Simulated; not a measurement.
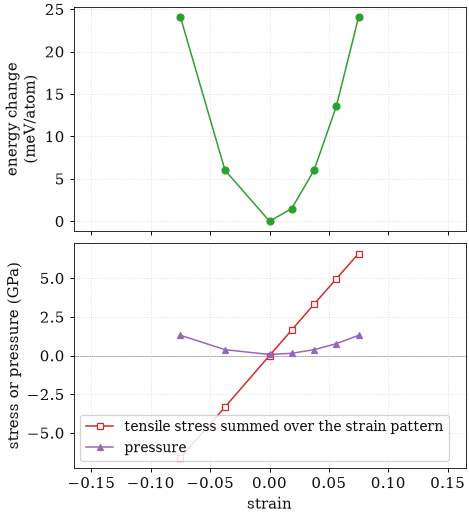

The plot gives the computed energy change, tensile stress summed over the strain pattern and pressure against strain for TaRu, space group Pm-3m (No. 221).

Starting cell:
```yaml
crystal:
  lattice:
    - [3.13981, 0.00000, 0.00000]
    - [0.00000, 3.13981, 0.00000]
    - [0.00000, 0.00000, 3.13981]
  atoms:
    - { symbol: Ta, position: [0.50000, 0.50000, 0.50000] }
    - { symbol: Ru, position: [0.00000, 0.00000, 0.00000] }
```

Method: homogeneous strain of a crystal along one Voigt pattern with engineering shear, fractional coordinates fixed, by plane-wave density functional theory with PAW datasets, free energies less that of the undisturbed cell, pressure positive in compression; scalar-relativistic. Level: PBEsol, no spin polarisation.

- wave cutoff: 420 eV
- k mesh: 20×20×20
- occupations: Gaussian
- smearing width: 0.15 eV
- k shift: (0, 0, 0) (mesh steps)
- start: relaxed
- strain pattern: (0, 0, 0, 0, 1, 0) (xx yy zz yz xz xy with engineering shear)

The points at strain −0.1125, −0.0375, 0.075 and 0.15 follow from computed ones by symmetry.

The points at strain −0.1500, −0.1125, 0.0937, 0.1125, 0.1312 and 0.1500 are left out of the plot. What values does the calculation give there?

```csv
strain,energy change (meV/atom),tensile stress summed over the strain pattern (GPa),pressure (GPa)
-0.1500,98.81,-14.0,5.078
-0.1125,54.51,-10.1,2.868
0.0937,37.63,8.3,2.008
0.1125,54.51,10.1,2.868
0.1312,74.74,12.0,3.886
0.1500,98.81,14.0,5.078
```

Time and hardware: 9 of the runs behind this (PBEsol single point; inputs of 2 atoms) needed 6.8 to 28 s of wall time each (median 21 s), on one thread of Intel Xeon Platinum 8488C (Sapphire Rapids). Launch command: `dft run input.yaml --threads 1 --pin off --max-ram 2560MiB --backend cpu --events-out ev --progress --plain --runs-dir out`. The hosts were shared, so the times are rough. The program was a development build.
